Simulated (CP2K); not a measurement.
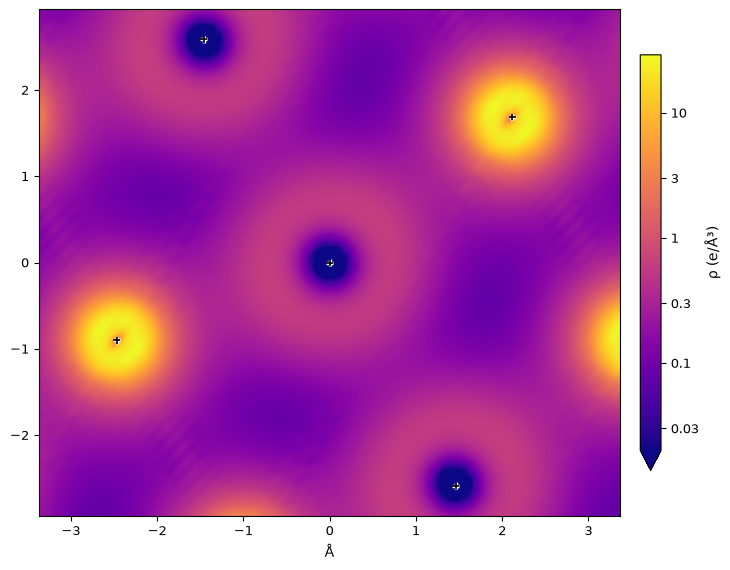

The valence electron density on a plane through atoms (crosses mark nuclei in the plane).

Method: CP2K, Kohn-Sham DFT of a periodic cell, PBE, GTH-PBE with UZH-TZVP basis.

Candidates:
A. Ga, a = 2.77 Å, b = 3.33 Å, c = 4.26 Å, α = 89.34°, β = 71.04°, γ = 87.98°. Space group P-1; changed on purpose from its base cell (atoms moved at random by about 0.05 A); computed pressure about 2 GPa in this cell.
B. GaAs, a = 6.04 Å, b = 4.96 Å, c = 2.97 Å, α = 90.00°, β = 119.43°, γ = 90.00°. Space group P1; a structure from a database of computed crystals, not necessarily the ambient phase; changed on purpose from its base cell (atoms moved at random by about 0.05 A).
C. PdPt (slab), a = 2.77 Å, b = 2.77 Å, c = 26.40 Å, α = 90.00°, β = 90.00°, γ = 120.00°. 

Q: Which candidate gave the map?

A: Candidate B: GaAs on the (010) plane of the standardised cell, which holds As and Ga. Ga–As (2.63 Å): the density is about 0.34 e/Å³ at the midpoint. Ga–As (2.71 Å): ρ at the midpoint is about 0.3 e/Å³.

Time and hardware: 3 timed runs behind this needed 86 s to 5.9 min of wall time each, on 1 to 2 threads or MPI ranks of various Arm Neoverse processors. Launch command of the longest: `OMP_NUM_THREADS=1 cp2k.psmp -i ga_scf.inp -o ga_scf.out`. The hosts were shared with other jobs, which can slow a run.
